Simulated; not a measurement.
**A two-dimensional sheet of TaS₂: a line through a two-coordinate scan**

How does the energy of a two-dimensional sheet of TaS₂ (3 atoms in the cell) vary with thickness: height of S3 above S1, all heights scaled alike, at lattice constant a of the sheet (both vectors scaled alike) = 3.299 Å?

Method: DFT PBE+D3(BJ), scalar-relativistic, plane waves, PAW.

21 further runs of the same task are left out: 21 set aside as unsound or not needed.

## Step 1: The starting structure

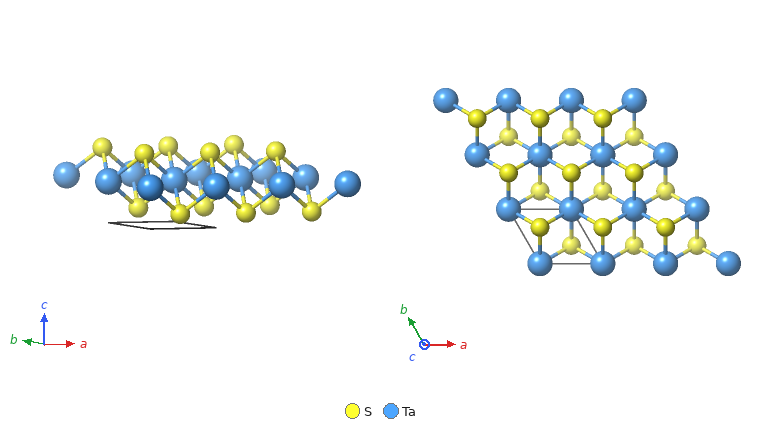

The starting structure, seen from the side (left, normal up) and from above (right) (sulfur yellow, tantalum blue; 3×3 surface cells (two deep in side views), with atoms on the cell's edges repeated; the outline under the slab is one cell, and the vacuum is left out).

Coordinates:

```cif
data_structure
_symmetry_space_group_name_H-M 'P-3m1'
_symmetry_Int_Tables_number 164
_cell_length_a 3.2990
_cell_length_b 3.2990
_cell_length_c 32.1803
_cell_angle_alpha 90.000
_cell_angle_beta 90.000
_cell_angle_gamma 120.000
_cell_volume 303.31
loop_
_atom_site_label
_atom_site_type_symbol
_atom_site_symmetry_multiplicity
_atom_site_Wyckoff_symbol
_atom_site_fract_x
_atom_site_fract_y
_atom_site_fract_z
_atom_site_occupancy
S1 S 2 d 0.66667 0.33333 0.45455 1
Ta1 Ta 1 b 0.00000 0.00000 0.50000 1
```

This is the geometry of the first run shown, built on a cell relaxed beforehand with the same method.

## Step 2: What is varied

Atoms count from 1 in the order of the input.

The lattice constant and the thickness of a sheet are varied, nothing relaxed.

First coordinate, lattice constant a of the sheet (both vectors scaled alike): 7 values from 3.210 to 3.477 Å. Second coordinate, thickness: height of S3 above S1, all heights scaled alike: 7 values from 2.925 to 3.246 Å.

Nothing else is relaxed. Points are written as (first, second).

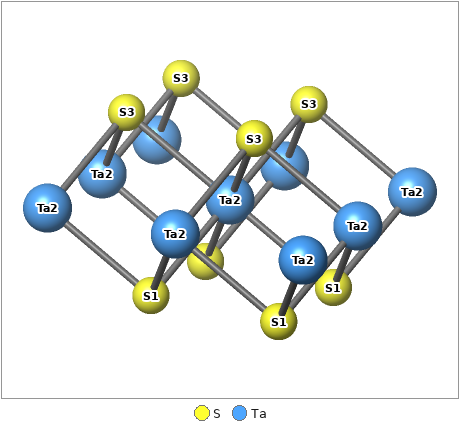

The geometry at (3.299 Å, 2.925 Å).

## Step 3: Point (3.299 Å, 2.925 Å)

Along c the cell is not periodic, so the sheet has no images above or below.

File input.yaml:

```yaml
crystal:
  lattice:
    - [3.299, 0.0, 0.0]
    - [-1.6495, 2.8570178071, 0.0]
    - [0.0, 0.0, 32.1803051422]
  atoms:
    - { symbol: S, position: [0.6666666667, 0.3333333333, 0.454552948] }
    - { symbol: Ta, position: [0.0, 0.0, 0.5] }
    - { symbol: S, position: [0.3333333333, 0.6666666667, 0.545447052] }
  periodic: [true, true, false]
basis:
  ecutwfc: 420
kpoints:
  mp_grid: { grid: [15, 15, 1] }
hamiltonian:
  xc: pbe
  dispersion: d3bj
scf:
  occupations: { method: gaussian, width: 0.1 }
output:
  forces: true
  stress: true
  eigenvalues: true
  write_density: true
  write_potential: true
  elf: true
  volumetric_format: npy
```

Started as:

```
dft run input.yaml --threads 1 --pin off --max-ram 3072MiB --backend cpu --events-out ev --progress --plain --runs-dir out
```

What it wrote, shortened:

```text
Warning: RAYON_NUM_THREADS=1 ignored (pool sized by the plan → 1); use --threads N
[...]
Pseudopotentials: kind: paw
Pseudopotential: S, paw, valence charge 6, recommended cutoff 420 eV (normal), S.paw
Pseudopotential: Ta, paw, valence charge 13, recommended cutoff 420 eV (normal), Ta.paw
Functional definition: PBE
[...]
Crystal: 3 atoms, lattice volume = 303.309 Å³
Basis set: ecut = 420 eV, 6035 PW (Γ), exchange–correlation on 48×48×432 points (8 copies of the dense FFT grid, shifted against one another)
Bands: 17, of which v1, the nominal top of the filled ones, is band 13 counted from 1 (12 counted from 0)
Symmetry: 12 space group operations
Space group: P-3m1 (ITA 164), of the structure as read, at distance tolerance 6.7e-5 Å
k-points: 27 of 225
[...]
SCF iter   1: F=—  HF=-11740.160886 eV  |F-HF|=—  |Δ(HF+E_count)|=         —  Δρ=1.46e-3  dr2=8.26e-3  ethr=1.77e-3  ⟨swp⟩=13.6  Hψ=4423  notcnv=0
[...]
SCF iter   6: F=-11740.159339 eV  HF=-11740.159339 eV  |F-HF|=7.41e-8  |Δ(HF+E_count)|=   4.75e-7  Δρ=2.04e-6  dr2=7.20e-9  ethr=3.80e-10  ⟨swp⟩=20.3  Hψ=6251  notcnv=0
[...]
WARN: The input density's exchange-correlation potential varies sharply where the density is thin. Do not read a vacuum level from v_tot or v_xc, or from such a field of the output density. On a cell that repeats whose density bears no net charge and no dipole along the vacuum's axis use [...]
SCF converged after 6 iterations
Free energy (F): -11740.159339 eV
[...]
E sigma→0 (E₀):  -11740.155308 eV
Entropy (-TS):   -0.008062 eV (-2.687 meV/atom)
Fermi energy:    -4.984301 eV
[...]
--- Forces (eV/Å), atoms counted from 1 ---
  atom   1  S      0.00000000    -0.00000000    -1.75752753
  atom   2  Ta     0.00000000    -0.00000000     0.00000000
  atom   3  S     -0.00000000     0.00000000     1.75752753
[...]
--- 2D stress c σ (N/m, compression-positive) ---
        6.252240       0.000000       0.000000
        0.000000       6.252240       0.000000
        0.000000       0.000000       0.000000
  P = ½ c Tr σ = 6.2522 N/m
--- Band table (eV; the first three rows and the last of 27) ---
  k-point 0: bands = ["-73.6136", "-40.1674", "-40.0973", "-40.0973", "-20.1999", "-18.4000", "-11.5339", "-9.2907", "-9.2907", "-7.6933", "-5.7477", "-5.7477", "-4.9712", "-4.9712", "-4.4379", "-0.5244", "-0.5244"]
[...]
```

It took 12 s on 1 thread of Arm Neoverse V1, shared host; peak memory 0.49 GiB.

This gives work function 4.98 eV.

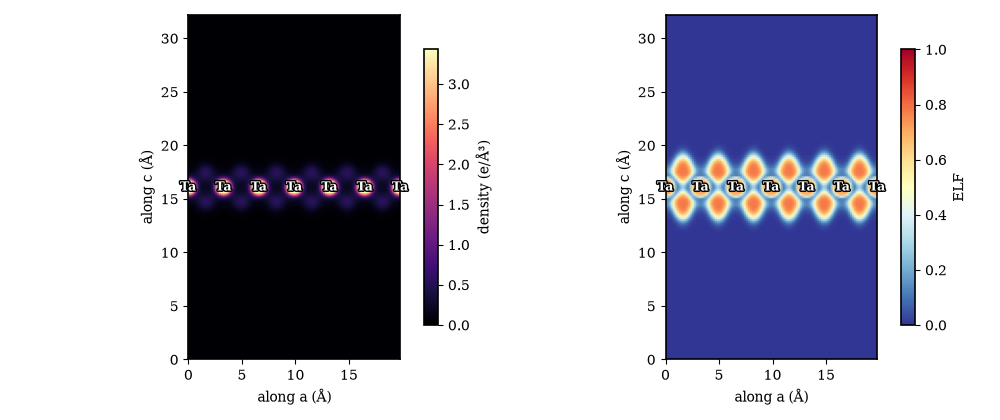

Density (left) and ELF (right) in a lattice plane of the grid's cell (edges 3.30 and 32.18 Å, at 0.000 of the third edge), which holds Ta. Only atoms in the plane are labelled; the density scale stops at 3.43 e/Å³. Both are smooth fields of the valence electrons: close to the nuclei they are not physical.

The highest ELF values outside the cores: 0.94 beside S, off the lines to its neighbours, 0.9 Å from S.

## Step 4: Grid point (3.299 Å, 2.978 Å)

File input.yaml:

```yaml
crystal:
  lattice:
    - [3.299, 0.0, 0.0]
    - [-1.6495, 2.8570178071, 0.0]
    - [0.0, 0.0, 32.1803051422]
  atoms:
    - { symbol: S, position: [0.6666666667, 0.3333333333, 0.453729463] }
    - { symbol: Ta, position: [0.0, 0.0, 0.5] }
    - { symbol: S, position: [0.3333333333, 0.6666666667, 0.546270537] }
  periodic: [true, true, false]
basis:
  ecutwfc: 420
kpoints:
  mp_grid: { grid: [15, 15, 1] }
hamiltonian:
  xc: pbe
  dispersion: d3bj
scf:
  occupations: { method: gaussian, width: 0.1 }
output:
  forces: true
  stress: true
  eigenvalues: true
```

Started as:

```
dft run input.yaml --threads 1 --pin off --max-ram 3072MiB --backend cpu --events-out ev --progress --plain --runs-dir out
```

What it wrote, shortened:

```text
[...]
SCF converged after 6 iterations
Free energy (F): -11740.239250 eV
[...]
E sigma→0 (E₀):  -11740.235545 eV
Entropy (-TS):   -0.007409 eV (-2.470 meV/atom)
Fermi energy:    -5.005943 eV
[...]
--- Forces (eV/Å), atoms counted from 1 ---
  atom   1  S      0.00000000    -0.00000000    -1.26043590
  atom   2  Ta     0.00000000     0.00000000     0.00000000
  atom   3  S      0.00000000     0.00000000     1.26043590
[...]
--- 2D stress c σ (N/m, compression-positive) ---
        4.912156       0.000000       0.000000
       -0.000000       4.912156       0.000000
        0.000000       0.000000       0.000000
  P = ½ c Tr σ = 4.9122 N/m
--- Band table (eV; the first three rows and the last of 27) ---
  k-point 0: bands = ["-73.6566", "-40.1925", "-40.1223", "-40.1223", "-20.1076", "-18.4045", "-11.5035", "-9.1255", "-9.1255", "-7.7218", "-5.7050", "-5.7050", "-4.9253", "-4.9253", "-4.5452", "-0.6534", "-0.6534"]
[...]
```

Wall time 8.5 s (1 thread of Arm Neoverse V1, shared host); peak memory 0.5 GiB.

From the log: work function 5.01 eV.

## Step 5: Point (3.299 Å, 3.032 Å)

Edit input.yaml of step 4 so:

```diff
@@ -6,5 +6,5 @@
   atoms:
-    - { symbol: S, position: [0.6666666667, 0.3333333333, 0.453729463] }
+    - { symbol: S, position: [0.6666666667, 0.3333333333, 0.4528904405] }
     - { symbol: Ta, position: [0.0, 0.0, 0.5] }
-    - { symbol: S, position: [0.3333333333, 0.6666666667, 0.546270537] }
+    - { symbol: S, position: [0.3333333333, 0.6666666667, 0.5471095595] }
   periodic: [true, true, false]
```

Started as:

```
dft run input.yaml --threads 1 --pin off --max-ram 3072MiB --backend cpu --events-out ev --progress --plain --runs-dir out
```

What it wrote, shortened:

```text
Warning: RAYON_NUM_THREADS=1 ignored (pool sized by the plan → 1); use --threads N
[...]
Pseudopotentials: kind: paw
Pseudopotential: S, paw, valence charge 6, recommended cutoff 420 eV (normal), S.paw
Pseudopotential: Ta, paw, valence charge 13, recommended cutoff 420 eV (normal), Ta.paw
Functional definition: PBE
[...]
Crystal: 3 atoms, lattice volume = 303.309 Å³
Basis set: ecut = 420 eV, 6035 PW (Γ), exchange–correlation on 48×48×432 points (8 copies of the dense FFT grid, shifted against one another)
Bands: 17, of which v1, the nominal top of the filled ones, is band 13 counted from 1 (12 counted from 0)
Symmetry: 12 space group operations
Space group: P-3m1 (ITA 164), of the structure as read, at distance tolerance 6.7e-5 Å
k-points: 27 of 225
[...]
SCF iter   1: F=—  HF=-11740.293773 eV  |F-HF|=—  |Δ(HF+E_count)|=         —  Δρ=1.13e-3  dr2=5.42e-3  ethr=1.77e-3  ⟨swp⟩=13.9  Hψ=4381  notcnv=0
[...]
SCF iter   6: F=-11740.293985 eV  HF=-11740.293985 eV  |F-HF|=1.33e-7  |Δ(HF+E_count)|=   6.07e-7  Δρ=2.17e-6  dr2=9.52e-9  ethr=4.00e-10  ⟨swp⟩=14.9  Hψ=3622  notcnv=0
[...]
SCF converged after 6 iterations
Free energy (F): -11740.293985 eV
[...]
E sigma→0 (E₀):  -11740.290530 eV
Entropy (-TS):   -0.006911 eV (-2.304 meV/atom)
Fermi energy:    -5.029614 eV
[...]
--- Forces (eV/Å), atoms counted from 1 ---
  atom   1  S     -0.00000000    -0.00000000    -0.76973094
  atom   2  Ta     0.00000000     0.00000000     0.00000000
  atom   3  S      0.00000000     0.00000000     0.76973094
[...]
--- 2D stress c σ (N/m, compression-positive) ---
        3.661501       0.000000       0.000000
        0.000000       3.661501       0.000000
        0.000000       0.000000       0.000000
  P = ½ c Tr σ = 3.6615 N/m
--- Band table (eV; the first three rows and the last of 27) ---
  k-point 0: bands = ["-73.6968", "-40.2149", "-40.1453", "-40.1453", "-20.0140", "-18.4048", "-11.4723", "-8.9583", "-8.9583", "-7.7495", "-5.6583", "-5.6583", "-4.8781", "-4.8781", "-4.6502", "-0.7789", "-0.7789"]
[...]
```

Wall time 8.3 s (1 thread of Arm Neoverse V1, shared host); peak memory 0.5 GiB.

From the log: work function 5.03 eV.

## Step 6: Grid point (3.299 Å, 3.085 Å)

Edit input.yaml of step 5 so:

```diff
@@ -6,5 +6,5 @@
   atoms:
-    - { symbol: S, position: [0.6666666667, 0.3333333333, 0.4528904405] }
+    - { symbol: S, position: [0.6666666667, 0.3333333333, 0.4520669555] }
     - { symbol: Ta, position: [0.0, 0.0, 0.5] }
-    - { symbol: S, position: [0.3333333333, 0.6666666667, 0.5471095595] }
+    - { symbol: S, position: [0.3333333333, 0.6666666667, 0.5479330445] }
   periodic: [true, true, false]
```

Started as:

```
dft run input.yaml --threads 1 --pin off --max-ram 3072MiB --backend cpu --events-out ev --progress --plain --runs-dir out
```

What it wrote, shortened:

```text
[...]
SCF converged after 6 iterations
Free energy (F): -11740.322429 eV
[...]
E sigma→0 (E₀):  -11740.319078 eV
Entropy (-TS):   -0.006703 eV (-2.234 meV/atom)
Fermi energy:    -5.054645 eV
[...]
--- Forces (eV/Å), atoms counted from 1 ---
  atom   1  S     -0.00000000     0.00000000    -0.30712326
  atom   2  Ta     0.00000000     0.00000000     0.00000000
  atom   3  S      0.00000000    -0.00000000     0.30712326
[...]
--- 2D stress c σ (N/m, compression-positive) ---
        2.537301      -0.000000       0.000000
        0.000000       2.537301       0.000000
        0.000000       0.000000       0.000000
  P = ½ c Tr σ = 2.5373 N/m
--- Band table (eV; the first three rows and the last of 27) ---
  k-point 0: bands = ["-73.7345", "-40.2358", "-40.1672", "-40.1672", "-19.9234", "-18.4018", "-11.4424", "-8.7968", "-8.7968", "-7.7759", "-5.6104", "-5.6104", "-4.8330", "-4.8330", "-4.7504", "-0.8976", "-0.8976"]
[...]
```

Wall time 8 s (1 thread of Arm Neoverse V1, shared host); peak memory 0.5 GiB.

Read from this run: work function 5.05 eV.

## Step 7: Grid point (3.299 Å, 3.192 Å)

File input.yaml:

```yaml
crystal:
  lattice:
    - [3.299, 0.0, 0.0]
    - [-1.6495, 2.8570178071, 0.0]
    - [0.0, 0.0, 32.1803051422]
  atoms:
    - { symbol: S, position: [0.6666666667, 0.3333333333, 0.4504044479] }
    - { symbol: Ta, position: [0.0, 0.0, 0.5] }
    - { symbol: S, position: [0.3333333333, 0.6666666667, 0.5495955521] }
  periodic: [true, true, false]
basis:
  ecutwfc: 420
kpoints:
  mp_grid: { grid: [15, 15, 1] }
hamiltonian:
  xc: pbe
  dispersion: d3bj
scf:
  occupations: { method: gaussian, width: 0.1 }
output:
  forces: true
  stress: true
  eigenvalues: true
  write_density: true
  write_potential: true
  elf: true
  volumetric_format: npy
```

Started as:

```
dft run input.yaml --threads 1 --pin off --max-ram 3072MiB --backend cpu --events-out ev --progress --plain --runs-dir out
```

What it wrote, shortened:

```text
Warning: RAYON_NUM_THREADS=1 ignored (pool sized by the plan → 1); use --threads N
[...]
Pseudopotentials: kind: paw
Pseudopotential: S, paw, valence charge 6, recommended cutoff 420 eV (normal), S.paw
Pseudopotential: Ta, paw, valence charge 13, recommended cutoff 420 eV (normal), Ta.paw
Functional definition: PBE
[...]
Crystal: 3 atoms, lattice volume = 303.309 Å³
Basis set: ecut = 420 eV, 6035 PW (Γ), exchange–correlation on 48×48×432 points (8 copies of the dense FFT grid, shifted against one another)
Bands: 17, of which v1, the nominal top of the filled ones, is band 13 counted from 1 (12 counted from 0)
Symmetry: 12 space group operations
Space group: P-3m1 (ITA 164), of the structure as read, at distance tolerance 6.7e-5 Å
k-points: 27 of 225
[...]
SCF iter   1: F=—  HF=-11740.306822 eV  |F-HF|=—  |Δ(HF+E_count)|=         —  Δρ=1.10e-3  dr2=5.03e-3  ethr=1.77e-3  ⟨swp⟩=12.9  Hψ=4270  notcnv=0
[...]
SCF iter   6: F=-11740.308054 eV  HF=-11740.308053 eV  |F-HF|=2.06e-7  |Δ(HF+E_count)|=   5.99e-7  Δρ=2.40e-6  dr2=1.00e-8  ethr=4.00e-10  ⟨swp⟩=22.7  Hψ=5851  notcnv=0
[...]
WARN: The input density's exchange-correlation potential varies sharply where the density is thin. Do not read a vacuum level from v_tot or v_xc, or from such a field of the output density. On a cell that repeats whose density bears no net charge and no dipole along the vacuum's axis use [...]
SCF converged after 6 iterations
Free energy (F): -11740.308054 eV
[...]
E sigma→0 (E₀):  -11740.304646 eV
Entropy (-TS):   -0.006815 eV (-2.272 meV/atom)
Fermi energy:    -5.111540 eV
[...]
--- Forces (eV/Å), atoms counted from 1 ---
  atom   1  S      0.00000000     0.00000000     0.56055664
  atom   2  Ta     0.00000000     0.00000000     0.00000000
  atom   3  S     -0.00000000    -0.00000000    -0.56055664
[...]
--- 2D stress c σ (N/m, compression-positive) ---
        0.540627       0.000000       0.000000
       -0.000000       0.540627       0.000000
        0.000000       0.000000       0.000000
  P = ½ c Tr σ = 0.5406 N/m
--- Band table (eV; the first three rows and the last of 27) ---
  k-point 0: bands = ["-73.8102", "-40.2785", "-40.2141", "-40.2141", "-19.7474", "-18.3894", "-11.3874", "-8.4825", "-8.4825", "-7.8287", "-5.5115", "-5.5115", "-4.9473", "-4.7498", "-4.7498", "-1.1260", "-1.1260"]
[...]
```

Run time: 11 s. Hardware: 1 thread of Arm Neoverse V1, shared host; peak memory 0.49 GiB.

From the log: work function 5.11 eV.

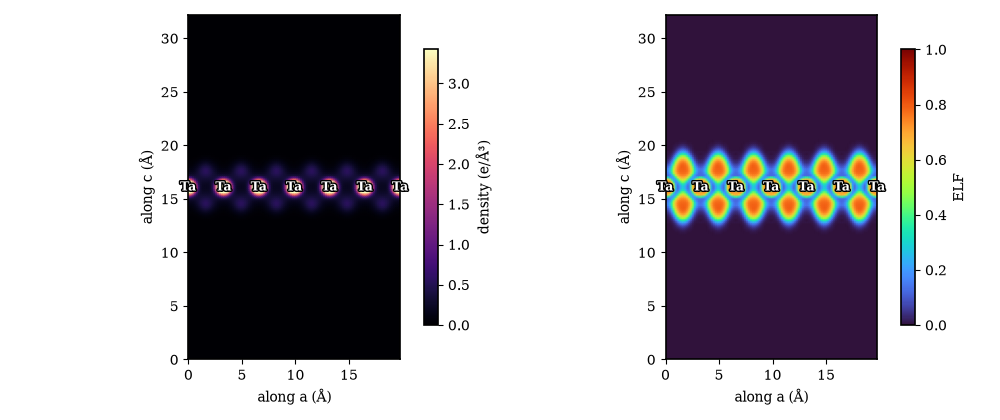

Density (left) and ELF (right) in a lattice plane of the grid's cell (edges 3.30 and 32.18 Å, at 0.000 of the third edge), which holds Ta. Only atoms in the plane are labelled; the density scale stops at 3.42 e/Å³. Both are smooth fields of the valence electrons: close to the nuclei they are not physical.

Outside the cores ELF peaks at 0.94 beside S, off the lines to its neighbours, 0.9 Å from S.

## Step 8: The run at (3.299 Å, 3.246 Å)

File input.yaml:

```yaml
crystal:
  lattice:
    - [3.299, 0.0, 0.0]
    - [-1.6495, 2.8570178071, 0.0]
    - [0.0, 0.0, 32.1803051422]
  atoms:
    - { symbol: S, position: [0.6666666667, 0.3333333333, 0.4495654254] }
    - { symbol: Ta, position: [0.0, 0.0, 0.5] }
    - { symbol: S, position: [0.3333333333, 0.6666666667, 0.5504345746] }
  periodic: [true, true, false]
basis:
  ecutwfc: 420
kpoints:
  mp_grid: { grid: [15, 15, 1] }
hamiltonian:
  xc: pbe
  dispersion: d3bj
scf:
  occupations: { method: gaussian, width: 0.1 }
output:
  forces: true
  stress: true
  eigenvalues: true
```

Started as:

```
dft run input.yaml --threads 1 --pin off --max-ram 3072MiB --backend cpu --events-out ev --progress --plain --runs-dir out
```

What it wrote, shortened:

```text
Warning: RAYON_NUM_THREADS=1 ignored (pool sized by the plan → 1); use --threads N
[...]
Pseudopotentials: kind: paw
Pseudopotential: S, paw, valence charge 6, recommended cutoff 420 eV (normal), S.paw
Pseudopotential: Ta, paw, valence charge 13, recommended cutoff 420 eV (normal), Ta.paw
Functional definition: PBE
[...]
Crystal: 3 atoms, lattice volume = 303.309 Å³
Basis set: ecut = 420 eV, 6035 PW (Γ), exchange–correlation on 48×48×432 points (8 copies of the dense FFT grid, shifted against one another)
Bands: 17, of which v1, the nominal top of the filled ones, is band 13 counted from 1 (12 counted from 0)
Symmetry: 12 space group operations
Space group: P-3m1 (ITA 164), of the structure as read, at distance tolerance 6.7e-5 Å
k-points: 27 of 225
[...]
SCF iter   1: F=—  HF=-11740.265433 eV  |F-HF|=—  |Δ(HF+E_count)|=         —  Δρ=1.22e-3  dr2=6.39e-3  ethr=1.77e-3  ⟨swp⟩=12.6  Hψ=4229  notcnv=0
[...]
SCF iter   6: F=-11740.266818 eV  HF=-11740.266818 eV  |F-HF|=1.58e-7  |Δ(HF+E_count)|=   4.79e-7  Δρ=2.56e-6  dr2=1.60e-8  ethr=4.00e-10  ⟨swp⟩=14.2  Hψ=3457  notcnv=0
[...]
SCF converged after 6 iterations
Free energy (F): -11740.266818 eV
[...]
E sigma→0 (E₀):  -11740.263215 eV
Entropy (-TS):   -0.007206 eV (-2.402 meV/atom)
Fermi energy:    -5.145364 eV
[...]
--- Forces (eV/Å), atoms counted from 1 ---
  atom   1  S      0.00000000     0.00000000     0.96248752
  atom   2  Ta     0.00000000     0.00000000     0.00000000
  atom   3  S      0.00000000    -0.00000000    -0.96248752
[...]
--- 2D stress c σ (N/m, compression-positive) ---
       -0.346098       0.000000       0.000000
        0.000000      -0.346098       0.000000
        0.000000       0.000000       0.000000
  P = ½ c Tr σ = -0.3461 N/m
--- Band table (eV; the first three rows and the last of 27) ---
  k-point 0: bands = ["-73.8490", "-40.3011", "-40.2400", "-40.2400", "-19.6630", "-18.3813", "-11.3634", "-8.3311", "-8.3311", "-7.8558", "-5.4621", "-5.4621", "-5.0451", "-4.7131", "-4.7131", "-1.2368", "-1.2368"]
[...]
```

Run time: 7.8 s. Hardware: 1 thread of Arm Neoverse V1, shared host; peak memory 0.5 GiB.

Read from this run: work function 5.15 eV.

## Step 9: Results

| thickness: height of S3 above S1, all heights scaled alike (Å) | step | energy (meV/atom) | slope (meV/atom per Å) | work function of the top face (eV) |
| --- | --- | --- | --- | --- |
| 2.925 | 3 | 56 | −586 | 4.984 |
| 2.978 | 4 | 29 | −420 | 5.006 |
| 3.032 | 5 | 11 | −257 | 5.030 |
| 3.085 | 6 | 1.5 | −102 | 5.055 |
| 3.139 | – | 0 | 47 | 5.082 |
| 3.192 | 7 | 6 | 187 | 5.112 |
| 3.246 | 8 | 20 | 321 | 5.145 |

Energies count from the lowest point of the line. Rows without a step come from runs not printed here or follow by symmetry. Slopes come from the forces (and the stress, where the cell changes), not from differences of energies.

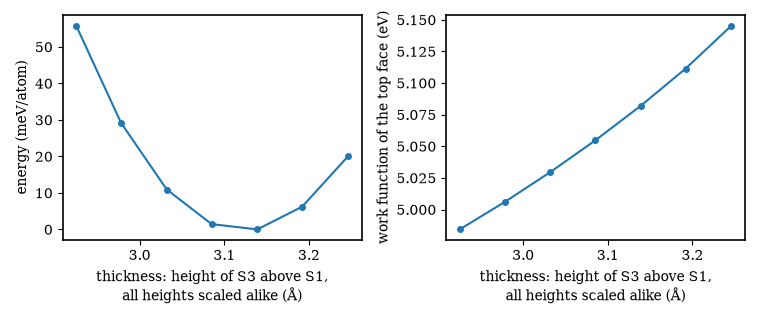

Energy and work function of the top face along the line.

What this shows: The lowest point of the line is at 3.139 Å. Energies and slopes round the minimum, fitted together, put the minimum at 3.1216 Å, with a curvature of about 2700 meV/atom per Å². The highest point computed, at 2.925 Å, lies 56 meV/atom above the lowest. This is one cut through a surface in two coordinates; the map's lowest point lies off it. Spin-orbit coupling is left out for Ta. Spin polarisation is off in the runs that give these values; a magnetic solution could lie lower.
